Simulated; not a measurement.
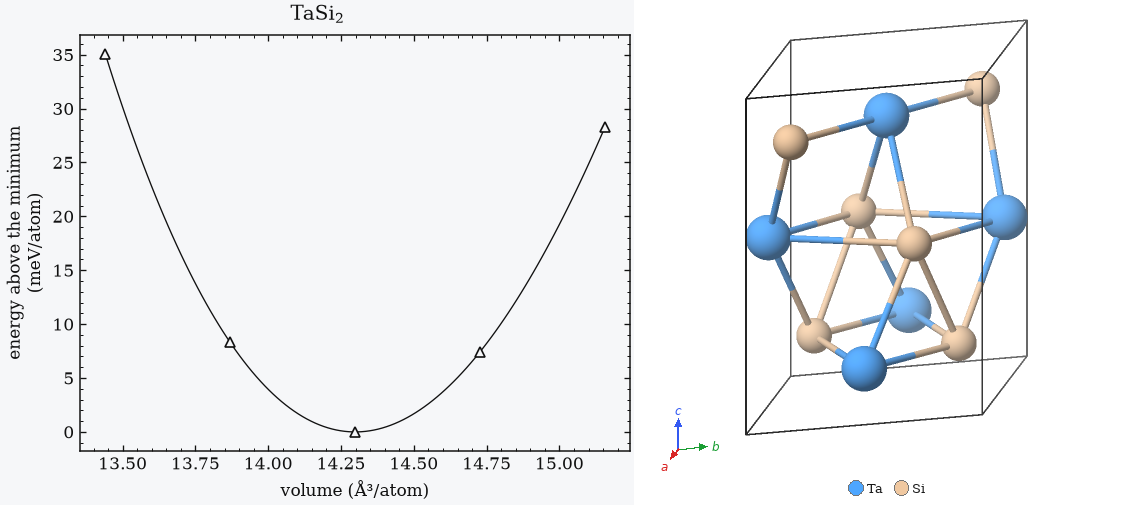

Figure. Energy above the minimum against volume for TaSi₂, space group P6_222 (No. 180). The conventional cell is drawn beside the plot.

A third-order Birch–Murnaghan fit gives V0 = 14.30 Å³/atom, B0 = 195 GPa and B′ = 4.3. The energy above the minimum is 35.1 meV/atom at volume 13.440 Å³/atom and 28.3 meV/atom at 15.156 Å³/atom; the lowest computed point is at volume 14.298 Å³/atom (0.0 meV/atom), and no other minimum shows. The solid is metallic at every point.

Method: third-order Birch-Murnaghan fit to density functional energies at scaled volumes of the given relaxed cell, shape and atoms relaxed at each volume (as far as symmetry leaves them free); energies count from the fitted minimum; plane waves with PAW datasets, Γ-centred k mesh. Level: PBEsol, no spin polarisation.

wave cutoff 420 eV; k mesh 12×12×6; occupations Gaussian; smearing width 0.1 eV.

Cell as given: a = 4.761 Å, b = 4.761 Å, c = 6.556 Å, α = 90.00°, β = 90.00°, γ = 120.00°; 9 atoms.

Cost: 5 of the runs behind this (inputs of 9 atoms) needed 70 s to 5.8 min of wall time each (median 85 s), on 1 to 2 threads of Arm Neoverse V2 or Intel Xeon at 2.5 GHz (Skylake/Cascade Lake). The hosts were shared with other jobs. The program was a development build.
